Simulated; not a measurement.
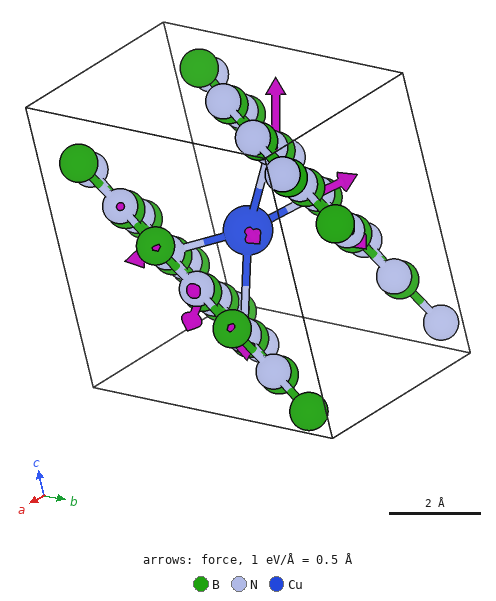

Starting geometry of a defect cell of composition CuB₂₄N₂₄ with the computed forces as purple arrows. Style: ball-and-stick. Shown: the cell of the calculation (origin shifted), slightly off an axis.

Case: Cu interstitial, charge +0, atoms relaxed at the host's cell.

Method: DFT PBE+D3(BJ), scalar-relativistic, plane waves, PAW. (plane-wave cutoff 420 eV; k-point mesh 2 × 2 × 2; occupations gaussian; smearing width 0.01 eV; mesh shifted by (0.5, 0.5, 0.5); collinear spin; atoms relaxed in a fixed cell; force threshold 0.025 eV/Å; at most 45 steps)

What follows when this structure is relaxed?

Answer. It isn't relaxed: the largest force vector, on a B atom, is 3.30 eV/Å. The final displacements follow the starting forces only in part (cosine between the two patterns 0.50). The Cu atom moves most: 0.40 Å along [−1 2 −2]. Largest moves by element: Cu 0.40 Å, N 0.35 Å, B 0.22 Å. The cell stays as it was. Some distances before and after: Cu–N 1.854 → 2.366 Å, Cu–N 2.388 → 2.756 Å, B–Cu 1.862 → 2.206 Å, Cu–N 1.829 → 2.036 Å. Among the angles between lasting bonds that change: N–Cu–N 119.6° → 145.3°, B–N–Cu 128.6° → 114.0°, B–N–Cu 89.9° → 75.7°. The energy falls by 1.475 eV per cell of the calculation in 9 accepted moves (11 points after the start). The largest force component goes from 2.3 to 0.01 eV/Å. The line search rejected the trial steps at points 3, 7 of the run, counted from 0. The run took 8.1 min on 4 threads of Arm Neoverse V1 (shared host), peak memory 1.8 GiB.

Limits of the set-up: the periodic images lie only 7.9 Å apart, so the values are limited by the cell's size.
